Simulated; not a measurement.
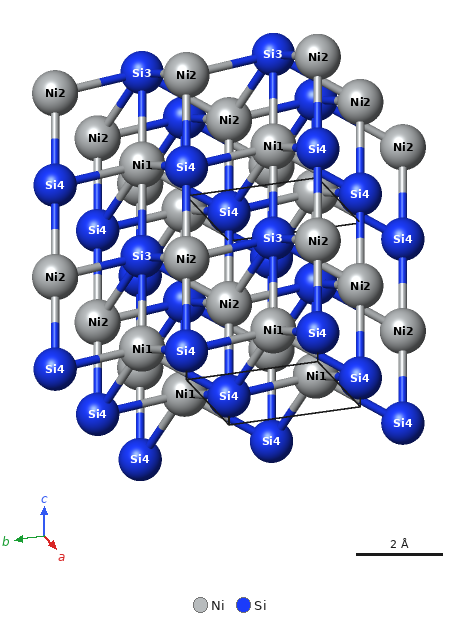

The structure as given in the input (ball-and-stick view of the cell of the calculation, repeated 2 × 2 × 2, seen at an oblique angle; atoms are numbered from 1 in the order of the input).

## NiSi: a changed input and its effect

System: NiSi (4 atoms in the cell).
Method of run 1: Kohn-Sham DFT of a periodic cell, PBE, built-in PAW, spin-polarised.

The structure derives from a Materials Project entry. Text and figures count atoms from 1; the logs count them from 0 in places.

Input file, run 1:
```yaml
crystal:
  lattice:
    - [2.94277066, 0.0, 0.0]
    - [0.0, 3.28032554, 0.0]
    - [0.0, 0.0, 4.67744676]
  atoms:
    - { symbol: Ni, position: [0.5, 0.5, 0.34249559], spin: 1.0 }
    - { symbol: Ni, position: [0.0, 0.0, 0.65750441], spin: 1.0 }
    - { symbol: Si, position: [0.5, 0.5, 0.84314316] }
    - { symbol: Si, position: [0.0, 0.0, 0.15685684] }
hamiltonian:
  xc: pbe
  pseudopotentials: { kind: paw }
magnetization:
  spin_polarized: true
kpoints:
  mp_grid: { grid: [3, 3, 2] }
scf:
  occupations: { method: fermi_dirac, width: 0.05 }
output:
  forces: true
  stress: true
  eigenvalues: true
```

Launched with:
```bash
dft run input.yaml --threads 2 --pin off --max-ram 5632MiB --backend cpu --events-out ev --progress --plain --runs-dir out
```

Hardware: 2 threads of Arm Neoverse V2, 24 GiB of memory available, shared host.

Output, shortened to warnings, some set-up lines, iterations and results (run 1):
```
WARN: the starting moments were not kept: the SCF closed with an absolute magnetisation of 1.5e-6 μB, where they sum to 2 μB in size (2 sites). That is at most 0.1 of that sum. Measured as dr2_m measures the in/out step, that magnetisation stands 1.0e-12 eV from none, at or under the dr2_threshold of 1.0e-7 eV: it is no larger than a step whose dr2_m would equal this threshold. The system may …
Basis set: ecut = 420 eV, 893 PW (Γ), exchange–correlation on 40×48×64 points (8 copies of the dense FFT grid, shifted against one another)
Symmetry: 8 space group operations
k-points: 8 of 18
Initial density: superposition of atomic densities (chi_scale 0.1, normalization cell)
[...]
SCF iter   1: F=—  HF=-12950.230898 eV  |F-HF|=—  |Δ(HF+E_count)|=         —  Δρ=1.11e-1 (↑1.11e-1 ↓6.08e-2)  dr2=1.29e0  dr2_m=2.78e0  M=0.209 μB ∫|m|=0.390 μB  β_m=0.30  …
SCF iter   2: F=—  HF=-12949.931807 eV  |F-HF|=—  |Δ(HF+E_count)|=   2.99e-1  Δρ=9.46e-2 (↑3.13e-2 ↓9.46e-2)  dr2=1.96e0  dr2_m=1.50e0  M=0.196 μB ∫|m|=0.318 μB  β_m=0.39  …
SCF iter   3: F=—  HF=-12952.470068 eV  |F-HF|=—  |Δ(HF+E_count)|=    2.54e0  Δρ=6.72e-2 (↑6.72e-2 ↓1.75e-2)  dr2=1.05e0  dr2_m=6.52e-1  M=0.171 μB ∫|m|=0.286 μB  β_m=0.35  …
SCF iter   4: F=—  HF=-12952.896816 eV  |F-HF|=—  |Δ(HF+E_count)|=   4.27e-1  Δρ=1.56e-2 (↑5.36e-3 ↓1.56e-2)  dr2=5.20e-2  dr2_m=4.33e-2  M=0.106 μB ∫|m|=0.158 μB  β_m=0.51  …
SCF iter   5: F=—  HF=-12953.022276 eV  |F-HF|=—  |Δ(HF+E_count)|=   1.25e-1  Δρ=5.40e-3 (↑2.71e-3 ↓5.40e-3)  dr2=1.84e-2  dr2_m=1.02e-3  M=0.065 μB ∫|m|=0.092 μB  β_m=0.54  …
SCF iter   6: F=—  HF=-12953.016809 eV  |F-HF|=—  |Δ(HF+E_count)|=   5.47e-3  Δρ=1.35e-3 (↑1.35e-3 ↓8.87e-4)  dr2=1.28e-3  dr2_m=1.50e-4  M=0.041 μB ∫|m|=0.056 μB  β_m=0.77  …
SCF iter   7: F=—  HF=-12953.018302 eV  |F-HF|=—  |Δ(HF+E_count)|=   1.49e-3  Δρ=1.69e-3 (↑1.69e-3 ↓3.96e-4)  dr2=1.38e-3  dr2_m=2.37e-4  M=0.029 μB ∫|m|=0.039 μB  β_m=0.77  …
SCF iter   8: F=—  HF=-12953.018461 eV  |F-HF|=—  |Δ(HF+E_count)|=   1.59e-4  Δρ=7.11e-4 (↑7.11e-4 ↓3.66e-4)  dr2=3.94e-4  dr2_m=1.60e-5  M=0.011 μB ∫|m|=0.014 μB  β_m=0.88  …
SCF iter   9: F=—  HF=-12953.018527 eV  |F-HF|=—  |Δ(HF+E_count)|=   6.56e-5  Δρ=1.00e-4 (↑1.00e-4 ↓2.63e-5)  dr2=3.30e-6  dr2_m=1.36e-6  M=0.002 μB ∫|m|=0.003 μB  β_m=0.92  …
SCF iter  10: F=—  HF=-12953.018535 eV  |F-HF|=—  |Δ(HF+E_count)|=   8.37e-6  Δρ=1.10e-5 (↑5.36e-6 ↓1.10e-5)  dr2=3.27e-8  dr2_m=2.34e-8  M=0.000 μB ∫|m|=0.000 μB  β_m=0.93  …
SCF iter  11: F=—  HF=-12953.018535 eV  |F-HF|=—  |Δ(HF+E_count)|=   1.27e-8  Δρ=4.90e-6 (↑4.90e-6 ↓1.53e-6)  dr2=9.20e-9  dr2_m=2.83e-9  M=0.000 μB ∫|m|=0.000 μB  β_m=0.85  …
SCF iter  12: F=—  HF=-12953.018535 eV  |F-HF|=—  |Δ(HF+E_count)|=  6.17e-10  Δρ=1.08e-6 (↑1.08e-6 ↓9.89e-7)  dr2=1.46e-9  dr2_m=4.95e-12  M=0.000 μB ∫|m|=0.000 μB  β_m=0.83  …
SCF iter  13: F=-12953.018535 eV  HF=-12953.018535 eV  |F-HF|=2.44e-10  |Δ(HF+E_count)|=  1.67e-10  Δρ=4.44e-7 (↑4.43e-7 ↓4.44e-7)  dr2=2.75e-10  dr2_m=3.29e-13  M=0.000 μB …
SCF 1 converged in 13 iterations: F = -12953.018535 eV  dr2 = 2.75e-10
WARN: the starting moments were not kept: the SCF closed with an absolute magnetisation of 1.5e-6 μB, where they sum to 2 μB in size (2 sites). That is at most 0.1 of that sum. Measured as dr2_m measures the in/out step, that magnetisation stands 1.0e-12 eV from none, at or under the dr2_threshold …
SCF converged after 13 iterations
Magnetization: 0.0000 μB (22.0000 up, 22.0000 down)
Absolute magnetization: 0.0000 μB (∫|ρ↑−ρ↓|, with the PAW one-centre terms)
Spin contamination: 0.0000 ħ² per cell (⟨S²⟩ above its minimum at these occupations)
Per-site moments (μB) at R_I (Å): [(4.372636965162545e-7, 0.963473942393171), (4.3726369654289767e-7, 0.9634739423931709), (-6.861716121280019e-9, 0.963473942393171), (-6.8617162995361546e-9, 0.9634739423931709)]
Free energy (F): -12953.018535 eV
Harris-Foulkes:  -12953.018535 eV  (|F-HF|=2.44e-10)
Internal energy: -12953.001360 eV  (E = F + TS)
E sigma→0 (E₀):  -12953.009948 eV
Entropy (-TS):   -0.017176 eV (-4.294 meV/atom)
Fermi energy:    16.103835 eV
--- Per-component energies (eV) ---
  E_band       = -590.187537
  E_kinetic    = 659.172891
  E_local      = -8859.676920  (includes V_loc(G=0)·N_el)
  E_nonlocal   = 1320.607776
  E_hartree    = 3834.336249
  E_xc         = -285.997824
  E_vxc        = -320.413102  (∫ρ·V_xc dr)
[...]
```

For run 2 the input was changed thus:
```diff
-  pseudopotentials: { kind: paw }
+  pseudopotentials: { kind: nc }
-  mp_grid: { grid: [3, 3, 2] }
+  mp_grid: { grid: [9, 8, 6] }
```

Predict how the results change.

The total energies belong to different models, so their difference says nothing on which is more stable or more accurate. The pressure goes from 5.71 to 6.71 GPa. The largest force goes from 0.471 to 0.050 eV/Å. The SCF takes 14 iterations against 13. The default cutoff goes from 420 to 1400 eV with the change. The irreducible k-points go from 8 to 100. The plane waves at Γ go from 893 to 5349.

Output, shortened to warnings, some set-up lines, iterations and results (run 2):
```
WARN: the starting moments were not kept: the SCF closed with an absolute magnetisation of 4.6e-6 μB, where they sum to 2 μB in size (2 sites). That is at most 0.1 of that sum. Measured as dr2_m measures the in/out step, that magnetisation stands 2.7e-12 eV from none, at or under the dr2_threshold of 1.0e-7 eV: it is no larger than a step whose dr2_m would equal this threshold. The system may …
Basis set: ecut = 1400 eV, 5349 PW (Γ), exchange–correlation on 72×90×120 points (8 copies of the dense FFT grid, shifted against one another)
Symmetry: 8 space group operations
k-points: 100 of 432
Initial density: superposition of atomic densities (chi_scale 0.1, normalization cell)
[...]
SCF iter   1: F=—  HF=-9504.778359 eV  |F-HF|=—  |Δ(HF+E_count)|=         —  Δρ=1.11e-1 (↑4.71e-2 ↓1.11e-1)  dr2=4.08e0  dr2_m=2.09e0  M=0.249 μB ∫|m|=0.515 μB  β_m=0.30  …
SCF iter   2: F=—  HF=-9504.396352 eV  |F-HF|=—  |Δ(HF+E_count)|=   3.82e-1  Δρ=6.09e-2 (↑6.09e-2 ↓5.30e-2)  dr2=6.27e-1  dr2_m=1.10e0  M=0.228 μB ∫|m|=0.484 μB  β_m=0.30  …
SCF iter   3: F=—  HF=-9504.364482 eV  |F-HF|=—  |Δ(HF+E_count)|=   3.19e-2  Δρ=4.50e-2 (↑4.50e-2 ↓4.05e-2)  dr2=3.45e-1  dr2_m=6.44e-1  M=0.183 μB ∫|m|=0.406 μB  β_m=0.30  …
SCF iter   4: F=—  HF=-9504.288118 eV  |F-HF|=—  |Δ(HF+E_count)|=   7.64e-2  Δρ=3.08e-2 (↑3.03e-2 ↓3.08e-2)  dr2=8.77e-3  dr2_m=3.75e-1  M=0.153 μB ∫|m|=0.345 μB  β_m=0.30  …
SCF iter   5: F=—  HF=-9504.311858 eV  |F-HF|=—  |Δ(HF+E_count)|=   2.37e-2  Δρ=2.46e-2 (↑2.33e-2 ↓2.46e-2)  dr2=4.04e-3  dr2_m=2.33e-1  M=0.117 μB ∫|m|=0.284 μB  β_m=0.30  …
[... 5 lines ...]
SCF iter  11: F=—  HF=-9504.353324 eV  |F-HF|=—  |Δ(HF+E_count)|=   1.47e-5  Δρ=3.19e-4 (↑2.43e-4 ↓3.19e-4)  dr2=5.59e-6  dr2_m=3.15e-5  M=0.001 μB ∫|m|=0.007 μB  β_m=0.83  …
SCF iter  12: F=—  HF=-9504.353344 eV  |F-HF|=—  |Δ(HF+E_count)|=   2.01e-5  Δρ=4.28e-5 (↑3.48e-5 ↓4.28e-5)  dr2=1.07e-7  dr2_m=6.01e-7  M=0.000 μB ∫|m|=0.001 μB  β_m=0.92  …
SCF iter  13: F=—  HF=-9504.353344 eV  |F-HF|=—  |Δ(HF+E_count)|=   4.36e-7  Δρ=4.06e-6 (↑3.28e-6 ↓4.06e-6)  dr2=5.94e-9  dr2_m=3.54e-9  M=0.000 μB ∫|m|=0.000 μB  β_m=0.96  …
SCF iter  14: F=-9504.353344 eV  HF=-9504.353344 eV  |F-HF|=0.00e0  |Δ(HF+E_count)|=   3.65e-9  Δρ=4.03e-7 (↑4.03e-7 ↓3.96e-7)  dr2=4.65e-11  dr2_m=2.04e-11  M=0.000 μB …
SCF 1 converged in 14 iterations: F = -9504.353344 eV  dr2 = 4.65e-11
SCF converged after 14 iterations
Magnetization: 0.0000 μB (22.0000 up, 22.0000 down)
Absolute magnetization: 0.0000 μB (∫|ρ↑−ρ↓|)
Spin contamination: 0.0000 ħ² per cell (⟨S²⟩ above its minimum at these occupations)
Per-site moments (μB) at R_I (Å): [(-4.4838753832072047e-7, 0.963473942393171), (-4.48387538500458e-7, 0.9634739423931709), (4.6730220856958977e-7, 0.963473942393171), (4.67302208633804e-7, 0.9634739423931709)]
Free energy (F): -9504.353344 eV
Harris-Foulkes:  -9504.353344 eV  (|F-HF|=0.00e0)
Internal energy: -9504.345085 eV  (E = F + TS)
E sigma→0 (E₀):  -9504.349215 eV
Entropy (-TS):   -0.008259 eV (-2.065 meV/atom)
Fermi energy:    16.417464 eV
--- Per-component energies (eV) ---
  E_band       = -587.577254
  E_kinetic    = 4660.265777
  E_local      = -9226.179926  (includes V_loc(G=0)·N_el)
  E_nonlocal   = -1958.482553
  E_hartree    = 3633.369135
  E_xc         = -1278.262905
  E_vxc        = -1329.918737  (∫ρ·V_xc dr)
  E_ewald      = -5335.054613
  E_smearing   = -0.008259  (= −TS)
  E_closure    = -0.000000  (closes the sum)
  Σ components = -9504.353344   (vs F -9504.353344, Δ=0.00e0)
--- Forces (eV/Å), atoms counted from 1 ---
  atom   1  Ni     0.00000000     0.00000000     0.04963082
  atom   2  Ni     0.00000000     0.00000000    -0.04963082
  atom   3  Si     0.00000000     0.00000000     0.02595514
  atom   4  Si     0.00000000     0.00000000    -0.02595514
  max |Σ_I F_I| component: 3.47e-18 eV/Å
--- Stress (GPa, compression-positive) ---
        6.564291       0.000000       0.000000
        0.000000       7.057671       0.000000
        0.000000       0.000000       6.495512
  P = ⅓ Tr σ = 6.7058 GPa (67.058 kbar)
```

The two runs side by side:

| quantity | run 1 | run 2 |
| --- | --- | --- |
| outcome | converged | converged |
| free energy per atom (eV) | −3238.2546 | −2376.0883 |
| energy per atom, smearing taken to zero (eV) | −3238.2525 | −2376.0873 |
| gap on the mesh (eV) | 0.00 | 0.00 |
| net moment of the cell (μB) | 0.00 | 0.00 |
| absolute moment of the cell (μB) | 0.00 | 0.00 |
| pressure (GPa) | 5.71 | 6.71 |
| largest force (eV/Å) | 0.471 | 0.050 |
| SCF iterations | 13 | 14 |
| irreducible k-points | 8 | 100 |
| plane waves at Γ | 893 | 5349 |
| wall time (shared host) | 1.3 s | 43 s |

For both runs: Warnings: starting moments were lost or changed. For run 1: The k-point mesh may be coarse for a cell of this size, so the results may not be converged. For run 2: The cell is under a pressure of 6.7 GPa at this level, so it is not at its volume of zero pressure.
